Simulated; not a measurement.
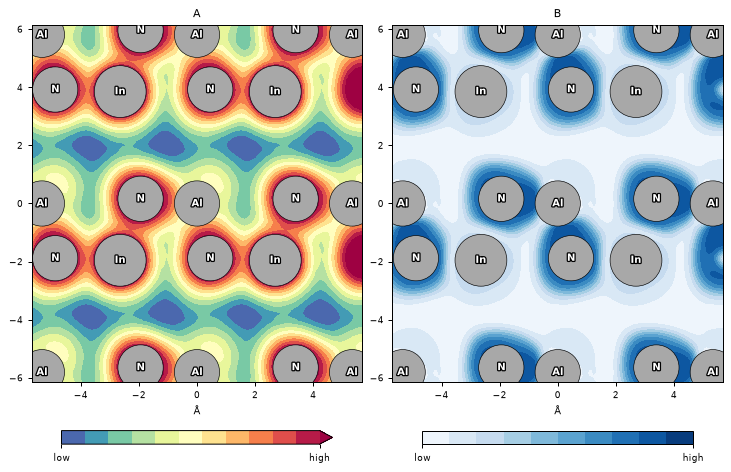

Al$_{2}$InN$_{3}$: 2 fields on the (110) plane of the conventional cell, with unlabelled colour scales. Grey discs cover the atomic cores.

Space group Cmc2₁; a point of a scan over the structure, not its minimum; a structure from a database of computed crystals, not necessarily the ambient phase; computed pressure about −11 GPa in this cell; PAW files of the earlier set (soft_1).

All numbers below come from an electronic-structure code, DFT PBE, scalar-relativistic, plane waves, PAW.

### The panels show electron localisation function and valence pseudo-density in some order. Assign them.

Panel A: valence pseudo-density. Panel B: electron localisation function. From the grid: Al–N (1.95 Å): ρ at the midpoint is about 0.63 e/Å³; the ELF peaks at about 0.90 between the atoms: a shared but strongly polarised pair. In–N (2.23 Å): ρ at the midpoint is about 0.5 e/Å³; the ELF peaks at about 0.80 in the valence shell of N, 0.7 Å from its nucleus, and is about 0.25 at the midpoint (no localised pair shows between them).

The PBE single point behind this (12 atoms in its input) took 16 s of wall time on 4 threads of Arm Neoverse V1, with a peak memory of 0.75 GiB. The host was shared, so the time is rough. The program was a development build.
